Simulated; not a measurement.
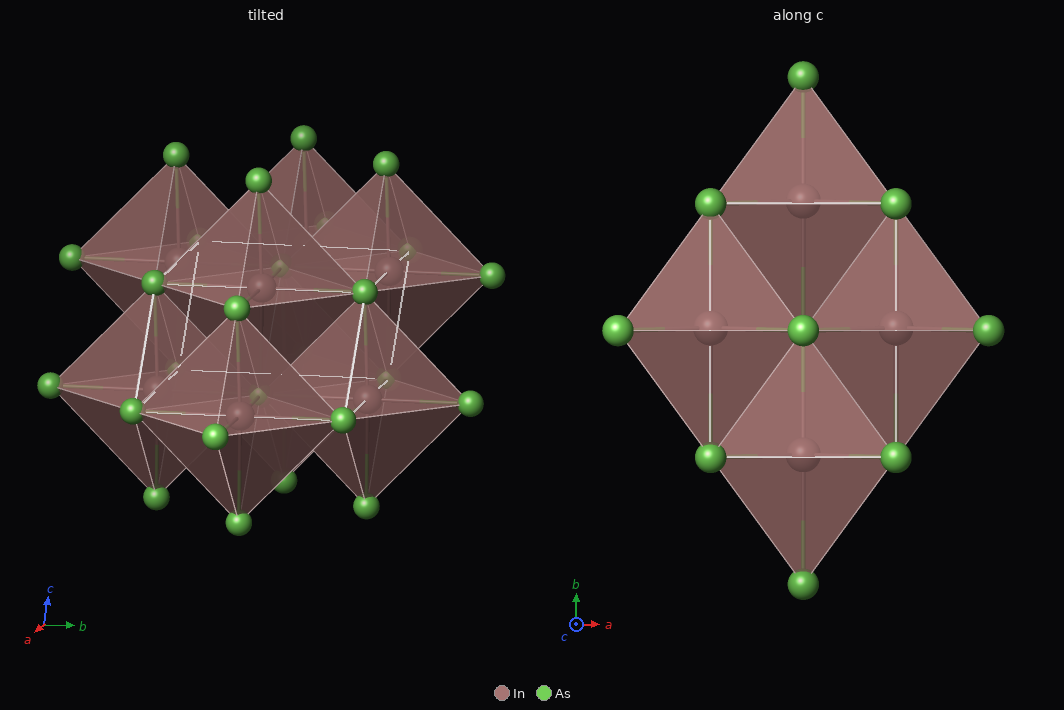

A polyhedral picture of a crystal structure, seen slightly off an axis and along the c axis. The frame is the conventional unit cell; atoms at its boundary are shown with their periodic copies. A few atoms beyond the faces are included. Cell: a = 5.521 Å, b = 5.521 Å, c = 3.873 Å, α = 90.00°, β = 133.05°, γ = 90.00°.

In words:

The stoichiometry is InAs. The symmetry is that of C2 (No. 5), on a base-centred monoclinic lattice. The cell has 4 atoms, namely 2 In, 2 As. The polyhedra are InAs6 octahedra; they share corners and edges. Each In atom has six As in an octahedral arrangement at about 2.7 to 2.8 Å around it. Each As atom has six In in an octahedral arrangement at about 2.7 to 2.8 Å around it. The bonds build a three-dimensional framework.

Its origin is a structure listed in the Materials Project. The cell was then strained or its atoms displaced on purpose. A calculation with the program used it as input.

Time and hardware: the PBEsol single point behind this (2 atoms in its input) took 68 s of wall time on one thread (processor not recorded). The command was `dft run input.yaml --threads 1 --pin off --max-ram 1331MiB --backend cpu --events-out ev --progress --plain --runs-dir out`. The program was a development build.
